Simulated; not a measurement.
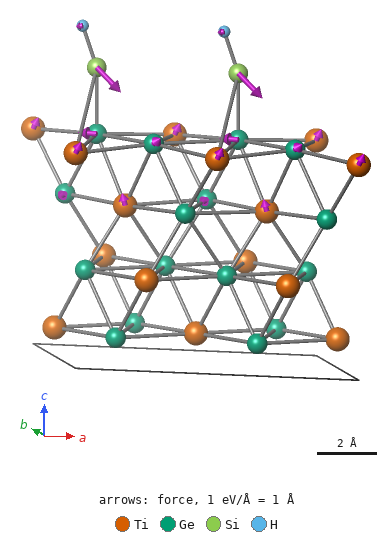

Starting geometry of a slab of composition Ti4SiGe8H (cut from the Fddd phase) with the computed forces as purple arrows. Style: ball-and-stick. Shown: the 2 × 1 repeat of the cell, outlined in the plane, without the vacuum, slightly off an axis.

Case: SiH put at a top Ge site. The slab is the (0 1 0) face of TiGe2 with SiH on it. 6 atoms are held fixed.

These are results of DFT PBEsol, scalar-relativistic, plane waves, PAW, not measurements.

Input
```yaml
crystal:
  lattice:
    - [4.9923952383, 0.0, 0.0]
    - [-2.4961976191, 4.2629633776, 0.0]
    - [0.0, 0.0, 26.979397482]
  atoms:
    - { symbol: Ti, position: [0.0, 0.5, 0.3150552197] }
    - { symbol: Ge, position: [0.6683267702, 0.8366535405, 0.3150552197] }
    - { symbol: Ge, position: [0.3316732298, 0.1633464595, 0.3150552197] }
    - { symbol: Ti, position: [0.5, 0.0, 0.395973724] }
    - { symbol: Ge, position: [0.8316732298, 0.6633464595, 0.395973724] }
    - { symbol: Ge, position: [0.1683267702, 0.3366535405, 0.395973724] }
    - { symbol: Ti, position: [0.5, 0.5, 0.4766825574] }
    - { symbol: Ge, position: [0.1746392303, 0.8314632439, 0.4792680021] }
    - { symbol: Ge, position: [0.8253607697, 0.1685367561, 0.4792680021] }
    - { symbol: Ti, position: [0.0, 0.0, 0.5564638913] }
    - { symbol: Ge, position: [0.348950908, 0.6665452945, 0.5628630365] }
    - { symbol: Ge, position: [0.651049092, 0.3334547055, 0.5628630365] }
    - { symbol: Si, position: [0.348950908, 0.6665452945, 0.6488545788] }
    - { symbol: H, position: [0.251156671, 0.6711097397, 0.7018579863] }
basis:
  ecutwfc: 420
kpoints:
  mp_grid: { grid: [7, 7, 1] }
hamiltonian:
  xc: pbesol
scf:
  occupations: { method: gaussian, width: 0.1 }
output:
  forces: true
  eigenvalues: true
  write_density: true
  write_potential: true
  elf: true
  volumetric_format: npy
relax:
  adjacent_minimum: "off"
  f_tol: 0.03
  max_steps: 70
  constraints: [{ sites: [0, 1, 2, 3, 4, 5] }]
efield:
  axis: 3
  dipole_correction: true
  ramp_width: 0.04
```

Run as
```bash
dft run input.yaml --threads 4 --pin off --max-ram 10240MiB --backend cpu --events-out ev --progress --plain --runs-dir out
```

What follows when this structure is relaxed?

It isn't relaxed: the largest force vector, on Si13, is 1.21 eV/Å. The final displacements follow the starting forces only in part (cosine between the two patterns 0.40). The atom that moves furthest is H14 (1.90 Å at 71° to the normal (−c side)). Largest moves by element: H 1.90 Å, Si 1.64 Å, Ge 0.18 Å, Ti 0.12 Å. The cell doesn't change. Near-neighbour distances that change, for instance: Ge12–Si13 3.588 → 2.399 Å, Ti10–Si13 3.752 → 2.585 Å, Ti10–Ge11 2.810 → 3.081 Å, Ge11–Ge12 2.737 → 2.961 Å. New bonds form, among them: Ti10–Si13 (3.75 → 2.58 Å). Among the angles between lasting bonds that change: Ge11–Si13–H14 160.7° → 124.3°. After 14 accepted moves (15 points after the start) the energy has fallen by 2.271 eV per cell of the calculation. The largest force component goes from 0.88 to 0.025 eV/Å. 1 step only repeated the SCF at the same geometry. Cost: 15 min on 4 threads of Intel(R) Xeon(R) Platinum 8259CL CPU @ 2.50GHz (Skylake/Cascade Lake), on a shared host, peak memory 2.3 GiB.

Limits of the set-up: the periodic images lie only 4.9 Å apart, so the values are limited by the cell's size.
